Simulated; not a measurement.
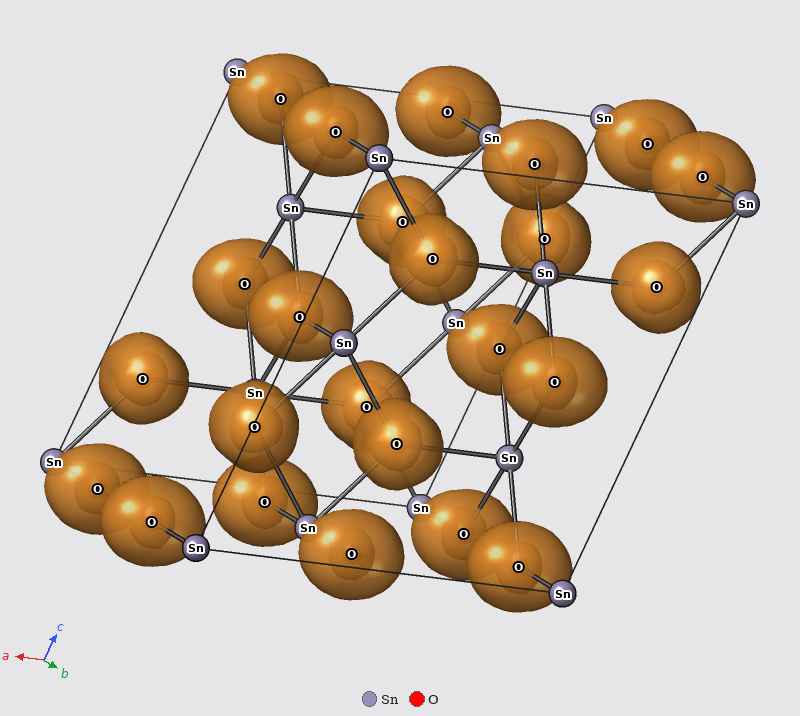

SnO₂. Isosurface of the electron localisation function at 0.75 (orange), seen at an oblique angle. Only the valence region is drawn (cores and ρ < 0.01 e/Å³ removed). Sticks mark near contacts.

Space group P4₂/mnm; a cell that goes back to a database of computed crystals (as listed there, or changed since), not necessarily the ambient phase.

These are results of an electronic-structure code, DFT PBEsol, scalar-relativistic, plane waves, PAW, not measurements.

Q: Describe the localisation domains.

A: The surface consists of 16 regions wrapped around O (the valence shell of each), counted in one cell of 24 atoms. Any copies at cell faces, edges or corners count once.

Values along some short contacts:
Sn–O (2.07 Å): the ELF peaks at about 0.80 in the valence shell of O, 0.6 Å from its nucleus, and is about 0.25 at the midpoint; no localised pair shows between them.

Q: Does the calculation give a band gap?

A: It is gapped, with a Kohn–Sham gap of 0.92 eV on the k-point mesh, an upper bound to the gap of this method.

Cost: the PBEsol single point behind this (24 atoms in its input) took 3.3 s on 8 threads of Arm Neoverse V1, with a peak memory of 1.2 GiB. Launch command: `dft run input.yaml --threads 8 --pin off --max-ram 16384MiB --backend cpu --events-out ev --progress --plain --runs-dir out`. The host was shared with other jobs. The program was a development build.
